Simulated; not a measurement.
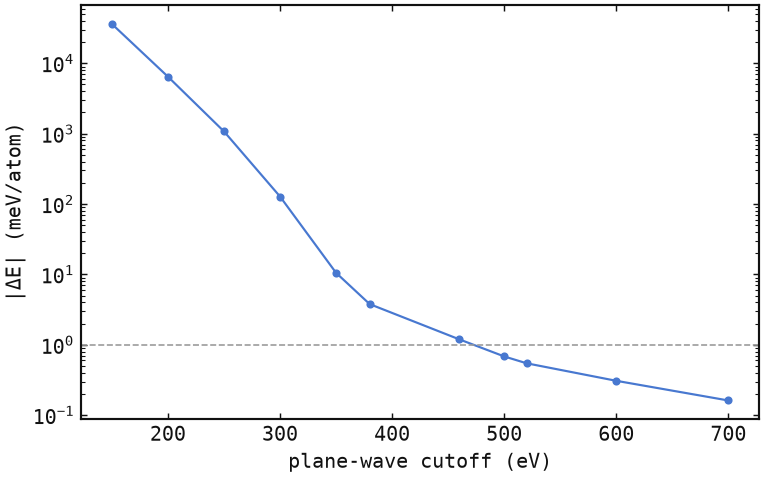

Scan of the plane-wave cutoff (density cutoff scaled with it).
The run: Al$_{3}$Cu$_{2}$ (P-3m1, 5 atoms in the cell), by DFT r2SCAN, scalar-relativistic, plane waves, PAW; 12×12×8 k-mesh, Gaussian smearing of 0.1 eV.
ΔE is the free energy less its value at the largest setting, 850 eV.
Dashed lines or grey bands mark the tolerance: 1 meV/atom.
Values: 150 eV, 200 eV, 250 eV, 300 eV, 350 eV, 380 eV, 460 eV, 500 eV, 520 eV, 600 eV, 700 eV and 850 eV.

Question: From which setting is the free energy converged to 1 meV/atom?

Answer: The free energy is within 1 meV/atom of the largest setting's value from 500 eV on. It is off by 36000 meV/atom at 150 eV, 130 meV/atom at 300 eV and 1.2 meV/atom at 460 eV (always above it). The smaller bases give higher energies, which fall towards the limit as the basis grows.

Cost: 12 timed runs behind this (r2SCAN single point; inputs of 5 atoms) took 19 s to 1.9 min of wall time each (median 53 s), on one thread of Intel Xeon at 2.5 GHz (Skylake/Cascade Lake). The hosts were shared with other jobs. The program was a development build.
